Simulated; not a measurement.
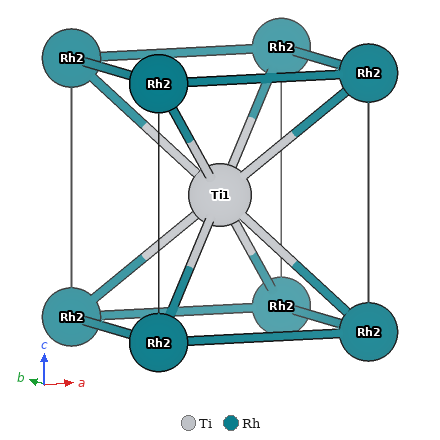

The system is TiRh (P4/mmm, No. 123; 2 atoms in the cell); the picture shows the reference structure. The energy is mapped over two homogeneous strains (x along [1 0 0], y along [0 1 0], z along [0 0 1] of the conventional cell). Coordinates scanned: (1) normal strain along x; (2) normal strain along y. Nothing is relaxed (symmetry fixes all fractional coordinates). The grid has 5 × 5 points; 15 points were computed and 10 follow by symmetry. Points are written as (first, second). Energies are in meV/atom, from the lowest grid point. These are results of DFT r2SCAN, scalar-relativistic, plane waves, PAW, not measurements. Settings: cutoff 520 eV, k-mesh 16×16×14 in the order of the run's cell vectors, methfessel-paxton smearing 0.2 eV, no spin polarisation.

Its coordinates:

```xyz
2
Lattice="2.9490 0.0000 0.0000 0.0000 2.9490 0.0000 0.0000 0.0000 3.3843" Properties=species:S:1:pos:R:3 pbc="T T T"
Ti    1.4745    1.4745    1.6921
Rh    0.0000    0.0000    0.0000
```

The input of one point:

```yaml
crystal:
  lattice:
    - [2.948965312, 0.0, 0.0]
    - [0.0, 2.948965312, 0.0]
    - [0.0, 0.0, 3.3842943333]
  atoms:
    - { symbol: Ti, position: [0.5, 0.5, 0.5] }
    - { symbol: Rh, position: [0.0, 0.0, 0.0] }
basis:
  ecutwfc: 520.0
kpoints:
  mp_grid: { grid: [16, 16, 14] }
hamiltonian:
  xc: r2scan
scf:
  occupations: { method: methfessel_paxton, width: 0.2 }
output:
  forces: true
  stress: true
  eigenvalues: true
```

Range: normal strain along x from −11.0 to 11.0 %; normal strain along y from −11.0 to 11.0 %.

Predict the map.

The lowest grid point is at (0.0 %, 0.0 %). No other kind of well shows on this grid. The highest grid point, (−11.0 %, −11.0 %), lies 660 meV/atom above the lowest. Round the minimum the valley is somewhat tilted: raising normal strain along x shifts the best value of normal strain along y downwards (coupling k₁₂/√(k₁₁k₂₂) about 0.5).

```csv
"normal strain along y ↓, normal strain along x →",−11.0,−5.5,0.0,5.5,11.0
11.0,184,90,113,214,357
5.5,174,43,34,105,214
0.0,224,48,0,34,113
−5.5,370,142,48,43,90
−11.0,660,370,224,174,184
```

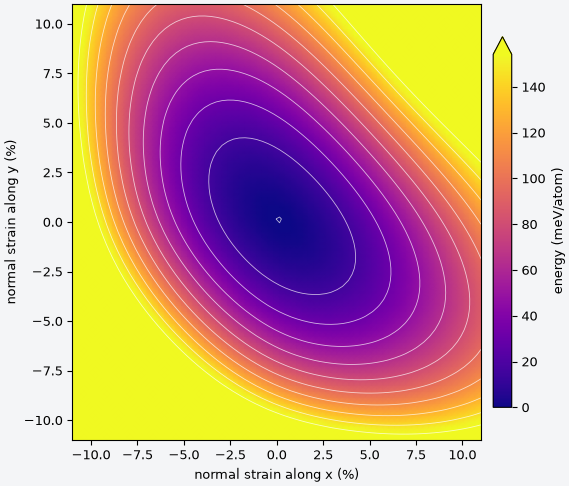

In the figure: a smooth colour map with a few white contour lines, one colour for all values above the top of the scale. Between grid points the surface is interpolated.

Time for the 15 points that were run: 5 min on 1 thread of Intel(R) Xeon(R) 6975P-C (Granite Rapids) (shared host).
